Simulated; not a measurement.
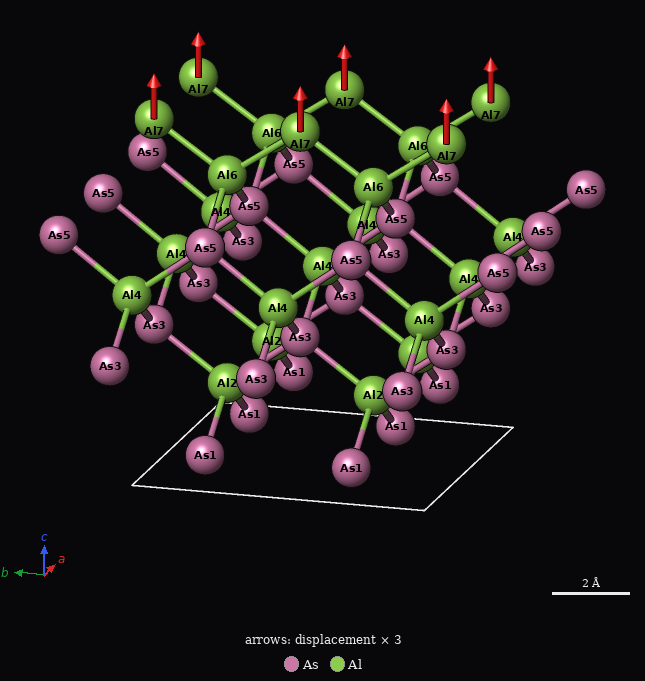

This is a constrained relaxation of a slab of composition Al4As3 (cut from the F-43m phase). The starting structure is drawn; red arrows show the displacements, magnified 3 times.

The picture is a ball-and-stick view of the 2 × 2 repeat of the cell, outlined in the plane, without the vacuum, seen from a free direction.

Case: Al over the place (0/4, 2/4) of the surface cell, its height relaxed. The slab is the (1 0 0) face of AlAs with Al on it. 6 atoms are held fixed.

Computed with DFT PBEsol, scalar-relativistic, plane waves, PAW. Settings: plane-wave cutoff 420 eV; k-point mesh 7 × 7 × 1; occupations gaussian; smearing width 0.05 eV; collinear spin; dipole correction; atoms relaxed in a fixed cell; force threshold 0.02 eV/Å; at most 25 steps.

What happened in the run?

After 3 accepted moves (4 points after the start) the energy has fallen by 0.230 eV per cell of the calculation. The largest force component left free by the constraints goes from 1.1 to 0.0091 eV/Å. The line search rejected the trial step at point 3 of the run, counted from 0. Al7 moves most: 0.42 Å along the normal (+c). As stays in place. The cell doesn't change. Among the contacts that change: Al6–Al7 2.424 → 2.685 Å. Bond angles that change, for instance: Al7–Al6–Al7 111.7° → 96.7°, As5–Al6–Al7 109.0° → 112.6°.

Limits of the set-up: the periodic images lie only 4.0 Å apart, so the values are limited by the cell's size.

Time and hardware: the PBEsol relaxation behind this (7 atoms in its input) needed 3.1 min on 2 threads of Arm Neoverse V2, with a peak memory of 0.8 GiB. Command: `dft run input.yaml --threads 2 --pin off --max-ram 5120MiB --backend cpu --events-out ev --progress --plain --runs-dir out`. The host was shared with other jobs. The program was a development build.
